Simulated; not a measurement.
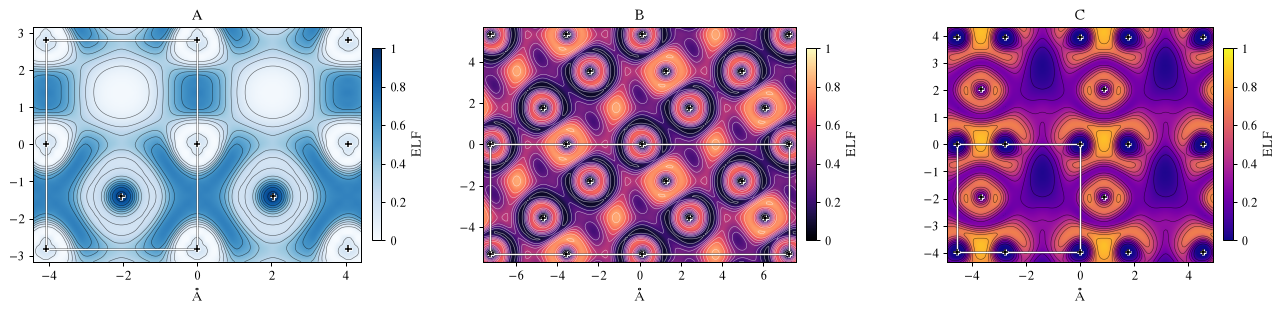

The ELF of 3 systems, each on a plane through atoms (crosses mark nuclei in the plane).

All numbers below come from DFT r2SCAN, scalar-relativistic, plane waves, PAW.

System 1: B2Ru, the (100) plane of the conventional cell. Space group Pmmn; changed on purpose from its base cell (volume × 0.94, shape and atoms relaxed); computed pressure about 21 GPa in this cell; computed without spin polarisation.

System 2: Al2Cu, the (010) plane of the conventional cell. Space group I4/mmm; a structure from a database of computed crystals, not necessarily the ambient phase; changed on purpose from its base cell (uniaxial strain along c, a, b and atoms relaxed: -2.0 %); computed without spin polarisation.

```
CELL_PARAMETERS angstrom
2.88529 2.88529 0.00000
-2.88529 2.88529 0.00000
0.00000 0.00000 5.61946
ATOMIC_POSITIONS crystal
Al 0.50000 0.00000 0.25000
Al 0.00000 0.50000 0.25000
Al 0.00000 0.50000 0.75000
Al 0.50000 0.00000 0.75000
Cu 0.00000 0.00000 0.50000
Cu 0.50000 0.50000 0.00000
```

System 3: Ti2C, the (110) plane of the conventional cell. Space group R-3m; a cell that goes back to a database of computed crystals (as listed there, or changed since), not necessarily the ambient phase; computed without spin polarisation.

```cif
data_structure
_symmetry_space_group_name_H-M 'P 1'
_symmetry_Int_Tables_number 1
_cell_length_a 3.0780
_cell_length_b 3.0780
_cell_length_c 14.4626
_cell_angle_alpha 90.000
_cell_angle_beta 90.000
_cell_angle_gamma 120.000
_cell_volume 118.66
loop_
_atom_site_label
_atom_site_type_symbol
_atom_site_fract_x
_atom_site_fract_y
_atom_site_fract_z
_atom_site_occupancy
Ti1 Ti 0.00000 0.00000 0.24521 1
Ti2 Ti 0.66667 0.33333 0.57855 1
Ti3 Ti 0.33333 0.66667 0.91188 1
Ti4 Ti 0.66667 0.33333 0.08812 1
Ti5 Ti 0.33333 0.66667 0.42145 1
Ti6 Ti 0.00000 0.00000 0.75479 1
C1 C 0.33333 0.66667 0.16667 1
C2 C 0.00000 0.00000 0.50000 1
C3 C 0.66667 0.33333 0.83333 1
```

> Match each panel to its system.

Panel A is system 2, Al2Cu: the plane holds Al and Cu. Al–Cu (2.48 Å): the ELF peaks at about 0.70 between the atoms. Panel B is system 3, Ti2C: the plane holds Ti and C. Ti–C (2.11 Å): the ELF peaks at about 0.80 in the valence shell of C, 0.7 Å from its nucleus, and is about 0.25 at the midpoint. Panel C is system 1, B2Ru: the plane holds B and Ru. B–B (1.78 Å): the ELF peaks at about 0.85 between the atoms.

Wall-clock times: r2SCAN fixed-volume relaxation (6 atoms), 4 min on 2 threads; r2SCAN cell relaxation (2 runs, 3 to 6 atoms), 3.9 to 8.5 min each on one thread. They ran on AMD EPYC (Zen 3) or AMD EPYC 7571. Launch command of the longest: `dft run input.yaml --threads 1 --pin off --max-ram 2560MiB --backend cpu --events-out ev --progress --plain --runs-dir out`. The times give a sense of scale, and aren't a controlled comparison. The hosts were shared, so the times are rough. The program was a development build.
